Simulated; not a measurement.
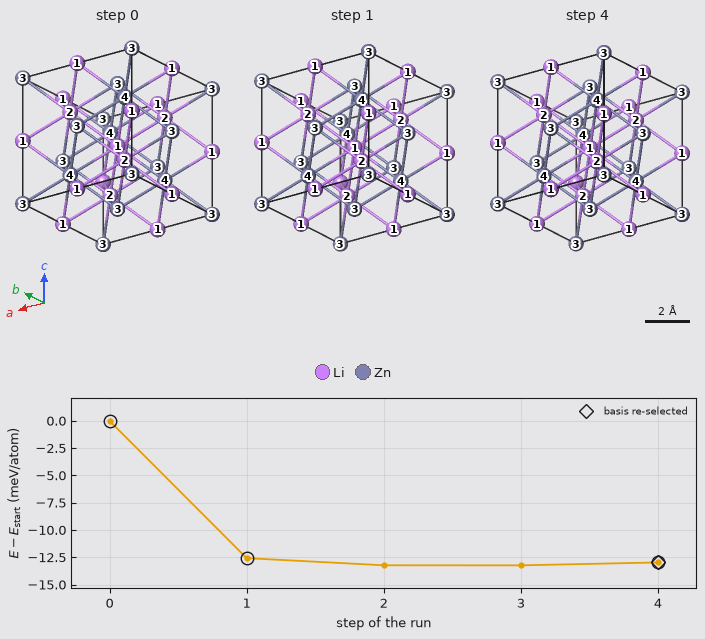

Frames of a relaxation of solid LiZn (set up in Fd-3m), marked on the history of the run. Style: ball-and-stick. Shown: the conventional cell (4 times the calculation's cell), from a free direction. Lengths and directions refer to the drawn axes.

Method: DFT PBEsol, scalar-relativistic, plane waves, PAW. Set-up: plane-wave cutoff 420 eV; k-point mesh 12 × 12 × 12; occupations gaussian; smearing width 0.1 eV; no spin polarisation; cell and atoms relaxed; force threshold 0.005 eV/Å; at most 80 steps.

### Describe the path.

Over 3 accepted moves (4 points after the start) the energy falls by 13.0 meV per atom. All forces vanish by symmetry, so only the cell relaxes. Pressure: −3.26 GPa at the start and −0.01 GPa at the end. The SCF was repeated once at an unchanged geometry on a basis and grid sized afresh for the cell, which shifted the energy by 0.3 meV per atom at most. No atom moves by more than 0.005 Å relative to the cell. The volume changes by −7.8 %, with a = b = c 6.222 → 6.055 Å (−2.7 %). Near-neighbour distances that change, for instance: Li1–Zn4 2.694 → 2.622 Å, Zn3–Zn4 2.694 → 2.622 Å, Li1–Li2 2.694 → 2.622 Å. The space group stays Fd-3m (No. 227). Energy changes below include the shifts from bases selected anew. From step 0 to 1: volume −6.3 %, energy −12.6 meV per atom. From step 1 to 4: volume −1.7 %, energy −0.4 meV per atom.

```json
{"step": "0", "E − E(0), meV/atom": "0.00", "pressure, GPa": "-3.26", "volume, Å³/atom": "15.055", "note": ""}
{"step": "1", "E − E(0), meV/atom": "-12.57", "pressure, GPa": "-0.79", "volume, Å³/atom": "14.113", "note": ""}
{"step": "2", "E − E(0), meV/atom": "-13.22", "pressure, GPa": "0.13", "volume, Å³/atom": "13.835", "note": ""}
{"step": "3", "E − E(0), meV/atom": "-13.23", "pressure, GPa": "0.00", "volume, Å³/atom": "13.874", "note": ""}
{"step": "4", "E − E(0), meV/atom": "-12.96", "pressure, GPa": "-0.01", "volume, Å³/atom": "13.874", "note": "same geometry, new basis"}
```

Timing: a run of the PBEsol cell relaxation behind this (4 atoms in its input) needed 33 s of wall time on one thread of Arm Neoverse V1, with a peak memory of 0.34 GiB. Command: `dft run input.yaml --threads 1 --pin off --max-ram 3072MiB --backend cpu --events-out ev --progress --plain --runs-dir out`. The host was shared with other jobs. The program was a development build.
